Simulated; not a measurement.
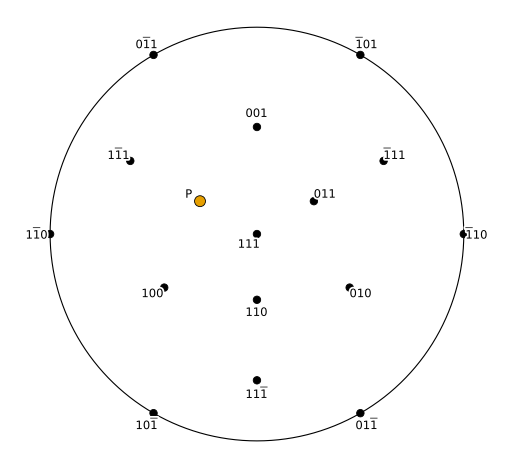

Crystal: Li3Sb, a calculation's input that goes back to an entry of the Crystallography Open Database (an earlier step may have relaxed or displaced it). Stereographic projection of plane normals (upper hemisphere) centred on (1 1 1). Symmetry computed with spglib at a tolerance of 0.002 Å; standard conventional cell.

a = 6.559 Å, b = 6.559 Å, c = 6.559 Å, α = 90.00°, β = 90.00°, γ = 90.00°.

Index the pole marked P.

P is (1 0 1), 35.3° from the centre.

What is the angle between the normals of (0 1 1) and (0 1 0), and what are their d_hkl = 1/|g|?

45.0°; d = 4.638 Å and 6.559 Å.

Run time: the PBE single point behind this (16 atoms in its input) needed 2.2 s (wall time) on 4 threads (processor not recorded). The program was a development build.
